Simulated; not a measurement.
# Run report: PdCl2, single-point calculation

The run: single-point calculation of PdCl2 (6 atoms in the cell). Method and program: DFT, PBE, plane waves, PAW, no spin polarisation.

The structure derives from a Materials Project entry. The geometry comes from this level: r2scan-rvv10 (a point of a series of volumes). It belongs to a series of runs on one base structure; here: volume -4%. Figures and captions count atoms from 1; the log counts them from 0 in places.

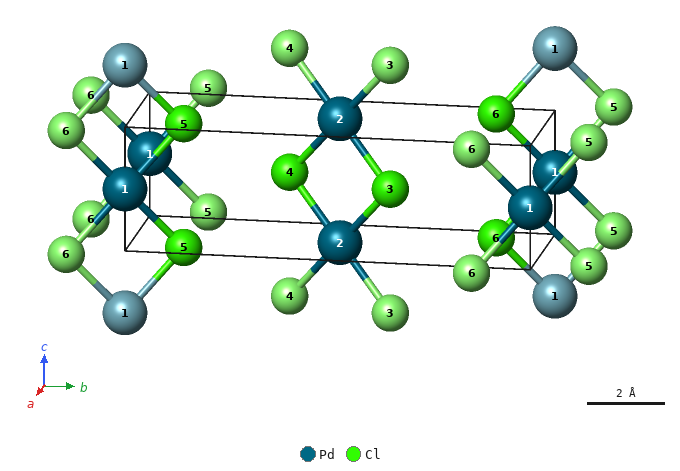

**Figure 1.** The input geometry (ball-and-stick view of the cell of the calculation, set on other vectors, seen slightly off an axis; neighbours outside the cell are drawn fainter; atoms are numbered from 1 in the order of the input). An atom can appear more than once, as a periodic image. Near neighbours in the periodic cell (some may lie outside the picture): Pd has 4 Cl at 2.28 Å; Cl has 2 Pd at 2.28 Å.

## Input file
```yaml
crystal:
  lattice:
    - [3.6299013719, 0.0, 0.0960685403]
    - [0.0, 3.3288449436, 0.0]
    - [-0.2830583145, 0.0, 10.692268167]
  atoms:
    - { symbol: Pd, position: [0.0, 0.5, 0.0] }
    - { symbol: Pd, position: [0.5, 0.0, 0.5] }
    - { symbol: Cl, position: [0.3312373158, 0.5, 0.3654469775] }
    - { symbol: Cl, position: [0.6687626842, 0.5, 0.6345530225] }
    - { symbol: Cl, position: [0.168768916, 0.0, 0.8654484123] }
    - { symbol: Cl, position: [0.831231084, 0.0, 0.1345515877] }
kpoints:
  mp_grid: { grid: [4, 4, 2] }
hamiltonian:
  xc: pbe
scf:
  occupations: { method: fermi_dirac, width: 0.02 }
  n_extra_bands: 5
output:
  forces: true
  stress: true
  eigenvalues: true
basis:
  ecutwfc: 260
```

Run on 2 threads of Arm Neoverse V1, 24 GiB of memory available, shared host.

Launched with:
```bash
dft run input.yaml --threads 2 --pin off --max-ram 3686MiB --backend cpu --events-out ev --progress --plain --runs-dir out
```

## Log
```
Warning: 4 symmetry operations that the atoms keep within the bar at which the run's group was sought (crystal.symmetry.tolerance 1.0e-5, or twice it) were not taken beside the 4 unitary ones that the detection took (of a slab, those that keep its plane). If the more symmetric cell is meant, write the vectors of crystal.lattice to more decimals, or, with the positions in fractional coordinates, give it by lengths and angles (which lays the cell in the standard orientation, to which the deck's other Cartesian keys then refer), with the lengths that are meant to be equal typed equal, the angles likewise, and each angle that the symmetry fixes typed at its exact value (of a frozen-density pass: in the run whose state it reads). The detection then takes those 4 too, where the atoms keep them as a group. The lattice (crystal.lattice as typed, or as saved on a frozen-density pass laid at its state's geometry) misses each of them by more than the tolerance, the farthest off changing a squared length by the fraction 1.5e-5. The run does not impose them: its cell is that one, or, where this deck is also told that its lattice was moved onto its group, that cell laid onto the operations that were taken. If the cell is strained on purpose, what lies past the tolerance is rightly left out.
Warning: basis.ecutwfc = 260 eV is below the records' recommended 420 eV, and the density's cutoff is lower with it unless basis.ecutrho_ratio is high enough to keep the records' density cutoff: compare with a run at a higher cutoff
scf.n_extra_bands = 5 over 32 filled bands (N_el = 64.0): the run solves 37 bands
Engine: dft, aarch64-unknown-linux-gnu
Pseudopotentials: kind: paw
Pseudopotential: Pd, paw, valence charge 18, recommended cutoff 420 eV (normal), Pd.paw
Pseudopotential: Cl, paw, valence charge 7, recommended cutoff 420 eV (normal), Cl.paw
Functional definition: PBE
  parameter kappa = 0.804
  parameter beta = 0.06672455060314922
  exchange = pbe_x(kappa = kappa, mu = beta*pi^2/3)
  correlation = pbe_c(beta = beta)
Crystal: 6 atoms, lattice volume = 129.289 Å³
Basis set: ecut = 260 eV, 1237 PW (Γ), exchange–correlation on 40×36×120 points (8 copies of the dense FFT grid, shifted against one another)
Bands: 37, of which v1, the nominal top of the filled ones, is band 32 counted from 1 (31 counted from 0)
Symmetry: 4 space group operations
Space group: P2/m (ITA 10), of the structure as read, at distance tolerance 5.1e-5 Å
k-points: 18 of 32
Non-local potential: Pd, projectors of the file, l = 0: 2, l = 1: 2, l = 2: 2, l = 3: 1
Non-local potential: Cl, projectors of the file, l = 0: 2, l = 1: 2, l = 2: 2
PAW form: soft (Blöchl's): semilocal exchange-correlation on the pseudo side does not see the compensation charge
PAW one-centre angular grid: Pd, 590 points (default); XC on 64 Gauss nodes
PAW one-centre angular grid: Cl, 110 points (default); XC on 64 Gauss nodes
Initial density: superposition of atomic densities (neutral atoms: chi_scale 0, normalization atom), corrected by the library's trained network
Initial wavefunctions: pseudopotential atomic-orbital guess
Functional: x = pbe(κ = 0.804, μ = 0.2195149727645171), c = pbe(β = 0.06672455060314922)
SCF iter   1: F=—  HF=-18263.463681 eV  |F-HF|=—  |Δ(HF+E_count)|=         —  Δρ=1.94e-2  dr2=2.03e-1  ethr=1.77e-3  ⟨swp⟩=6.9  Hψ=2757  notcnv=0
preconditioner: auto → Resta (q_TF=auto, 2.427 Å⁻¹)  ε∞=6.9  [insulator: Δε(μ)=0.808 eV  Ē_g=9.277 eV  σ=0.020 eV  W_gap=1.00  n_scr=28 (ndim 8)  ℏωp=22.6 eV  f_vac=0.034  D(μ)=0.00/eV (n_scr^D=0)  ε∞_Penn≈6.9]
SCF iter   2: F=—  HF=-18263.402376 eV  |F-HF|=—  |Δ(HF+E_count)|=   6.13e-2  Δρ=7.29e-3  dr2=4.99e-2  ethr=3.18e-4  ⟨swp⟩=2.0  Hψ=1429  notcnv=0  defer=16
SCF iter   3: F=—  HF=-18263.398451 eV  |F-HF|=—  |Δ(HF+E_count)|=   3.93e-3  Δρ=3.66e-3  dr2=4.89e-3  ethr=7.79e-5  ⟨swp⟩=2.2  Hψ=927  notcnv=0  defer=16
SCF iter   4: F=—  HF=-18263.398686 eV  |F-HF|=—  |Δ(HF+E_count)|=   2.34e-4  Δρ=1.55e-3  dr2=8.78e-4  ethr=7.63e-6  ⟨swp⟩=2.8  Hψ=1200  notcnv=0  defer=16
SCF iter   5: F=—  HF=-18263.398688 eV  |F-HF|=—  |Δ(HF+E_count)|=   2.13e-6  Δρ=3.42e-4  dr2=4.10e-5  ethr=1.37e-6  ⟨swp⟩=2.7  Hψ=1195  notcnv=0  defer=16
SCF iter   6: F=—  HF=-18263.398734 eV  |F-HF|=—  |Δ(HF+E_count)|=   4.66e-5  Δρ=3.89e-5  dr2=7.91e-7  ethr=6.40e-8  ⟨swp⟩=2.0  Hψ=1222  notcnv=0  defer=16
SCF iter   7: F=—  HF=-18263.398735 eV  |F-HF|=—  |Δ(HF+E_count)|=   2.77e-7  Δρ=1.09e-5  dr2=1.90e-7  ethr=1.56e-10  ⟨swp⟩=8.6  Hψ=2771  notcnv=0
SCF iter   8: F=-18263.398735 eV  HF=-18263.398735 eV  |F-HF|=3.01e-9  |Δ(HF+E_count)|=   1.05e-8  Δρ=2.66e-6  dr2=1.08e-8  ethr=1.56e-10  ⟨swp⟩=4.0  Hψ=2197  notcnv=0
SCF 1 converged in 8 iterations: F = -18263.398735 eV  dr2 = 1.08e-8
  greatest PAW one-centre occupation: 1.008 electrons in one spin orbital (limit 2), on the Pd atom at site 0 (counted from 0), in its partial waves of l = 1
```

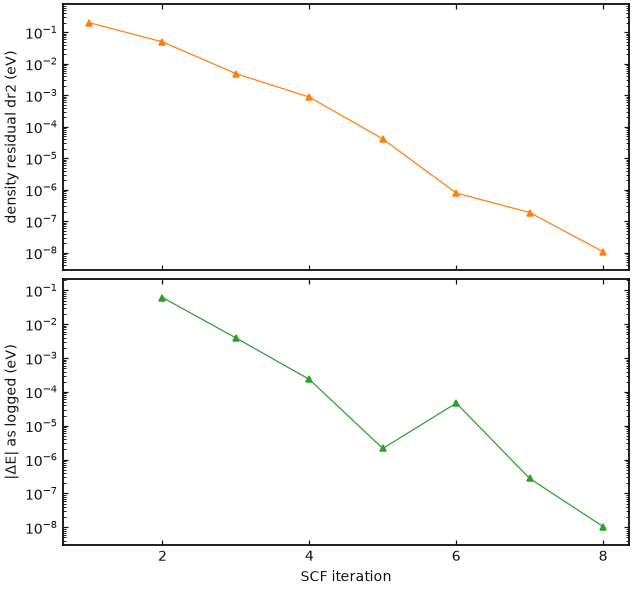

**Figure 2.** Convergence of the self-consistent field: density residual dr2 and size of the energy change against the SCF iteration. The residual falls at every step.

```
SCF converged after 8 iterations
Free energy (F): -18263.398735 eV
Harris-Foulkes:  -18263.398735 eV  (|F-HF|=3.01e-9)
Internal energy: -18263.398735 eV  (E = F + TS)
E sigma→0 (E₀):  -18263.398735 eV
Fermi energy:    6.881119 eV
--- Per-component energies (eV) ---
  E_band       = -757.322761
  E_kinetic    = 1691.488528
  E_local      = -7574.869067  (includes V_loc(G=0)·N_el)
  E_nonlocal   = 532.732491
  E_hartree    = 3076.243260
  E_xc         = -768.186774
  E_vxc        = -914.408889  (∫ρ·V_xc dr)
  E_paw        = -10133.743145  (= ΣΔE_a)
  E_vpaw       = -644.759481  (= ΣTr[D̂ρ^β])
  E_aug_tail   = 0.008181  (compensation charges beyond the density's cutoff)
  E_ewald      = -5087.072209
  E_smearing   = -0.000000  (= −TS)
  E_closure    = -0.000000  (closes the sum)
  Σ components = -18263.398735   (vs F -18263.398735, Δ=0.00e0)
--- Forces (eV/Å), atoms counted from 1 ---
  atom   1  Pd     0.00000000     0.00000000     0.00000000
  atom   2  Pd     0.00000000     0.00000000     0.00000000
  atom   3  Cl    -0.16957029     0.00000000    -0.51474912
  atom   4  Cl     0.16957029    -0.00000000     0.51474912
  atom   5  Cl     0.19653800     0.00000000    -0.50501668
  atom   6  Cl    -0.19653800    -0.00000000     0.50501668
  max |Σ_I F_I| component: 2.78e-17 eV/Å
--- Stress (GPa, compression-positive) ---
        3.961594       0.000000      -0.064165
        0.000000       8.141287      -0.000000
       -0.064165      -0.000000       6.386367
  P = ⅓ Tr σ = 6.1631 GPa (61.631 kbar)
--- Band table (eV; the first three rows and the last of 18) ---
  k-point 0: bands = ["-77.8442", "-77.8439", "-43.8512", "-43.8317", "-43.8170", "-43.8082", "-42.7352", "-42.7271", "-9.5250", "-9.1982", "-8.7939", "-8.3726", "0.2921", "0.9388", "0.9928", "1.0890", "2.8230", "2.9520", "3.1796", "3.7990", "4.0878", "4.1239", "4.2985", "4.4829", "4.6019", "4.6621", "5.0787", "5.0927", "5.2311", "5.4019", "6.2590", "6.4980", "7.8759", "8.2821", "11.2558", "12.3780", "12.8869"]
  k-point 1: bands = ["-77.8441", "-77.8440", "-43.8420", "-43.8419", "-43.8091", "-43.8090", "-42.7307", "-42.7306", "-9.4024", "-9.4024", "-8.5431", "-8.5431", "0.6316", "0.6316", "0.9658", "0.9658", "2.8460", "2.8460", "3.8680", "3.8680", "3.9579", "3.9579", "4.3372", "4.3372", "4.5228", "4.5228", "5.0958", "5.0958", "5.3193", "5.3194", "6.3901", "6.3902", "8.0890", "8.0890", "11.9058", "11.9059", "12.8106"]
  k-point 2: bands = ["-77.8434", "-77.8433", "-43.8665", "-43.8598", "-43.8138", "-43.8068", "-42.7334", "-42.7316", "-9.1551", "-8.8936", "-8.7489", "-8.4613", "0.7629", "1.0309", "1.1756", "1.4304", "1.9255", "1.9392", "3.3017", "3.4112", "3.5491", "3.5648", "3.6093", "3.9984", "5.0735", "5.1806", "5.3456", "5.4667", "5.7260", "5.7792", "5.8183", "5.9271", "7.2714", "7.8542", "12.7319", "12.8699", "13.6050"]
  k-point 17: bands = ["-77.8424", "-77.8423", "-43.8733", "-43.8732", "-43.7996", "-43.7995", "-42.7198", "-42.7197", "-8.5458", "-8.5458", "-8.4178", "-8.4178", "0.6117", "0.6118", "1.7302", "1.7302", "1.9882", "1.9882", "2.3330", "2.3330", "2.5003", "2.5003", "3.9758", "3.9758", "4.7321", "4.7322", "4.8565", "4.8566", "6.1867", "6.1868", "6.4111", "6.4112", "7.9940", "7.9941", "11.2156", "11.2156", "12.8779"]
```

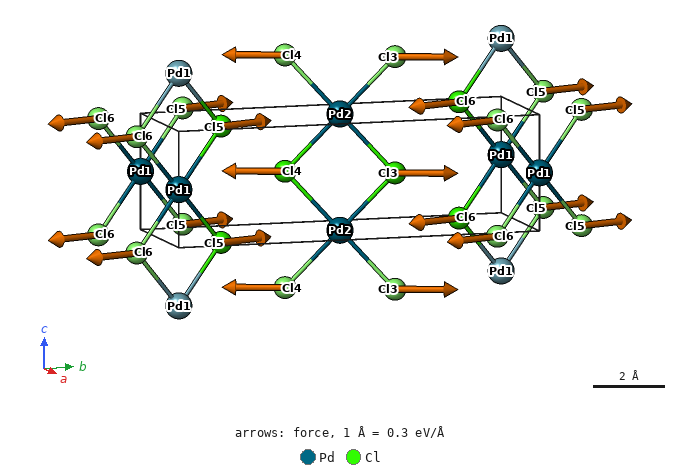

**Figure 3.** Forces on the atoms as orange arrows (ball-and-stick view of the cell of the calculation, set on other vectors, seen slightly off an axis; neighbours outside the cell are drawn fainter; atoms are numbered from 1 in the order of the input). The largest act on all 4 Cl atoms (0.54 eV/Å). The geometry is not a stationary point of this energy.

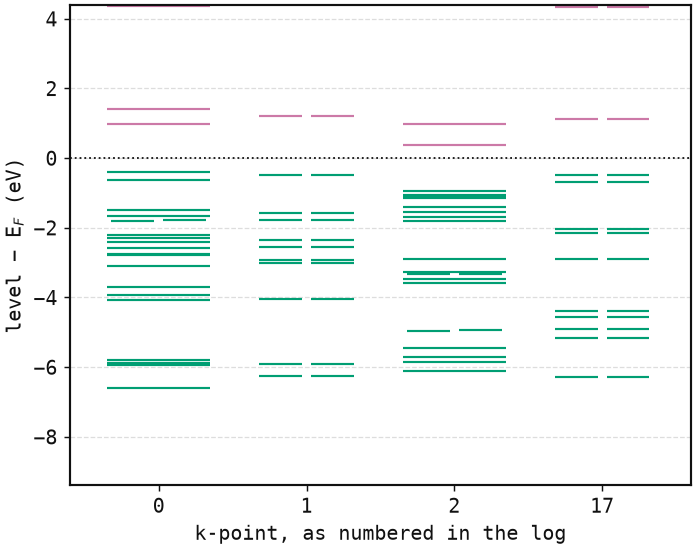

**Figure 4.** Kohn–Sham levels near the Fermi level (dotted) at the few k-points that the log prints; levels within 0.02 eV of each other stand side by side. Among these points the highest filled and lowest empty levels are 0.77 eV apart, which is the gap on the mesh.

## Key numbers

| quantity | value |
| --- | --- |
| outcome | converged |
| space group (tolerance 0.01 Å) | Pnnm (58) |
| electrons treated | 64 |
| free energy | −18263.3987 eV |
| Fermi energy | 6.881 eV |
| gap on the k-point mesh | 0.77 eV |
| pressure | 6.16 GPa |
| largest force (length of the vector) | 0.542 eV/Å |
| wall time | 1.6 s (CPU time 3 s) |
| peak memory | 0.33 GiB |

## Remarks

The program warns: the cutoff is below the recommended one; near-symmetries of the structure were not used.
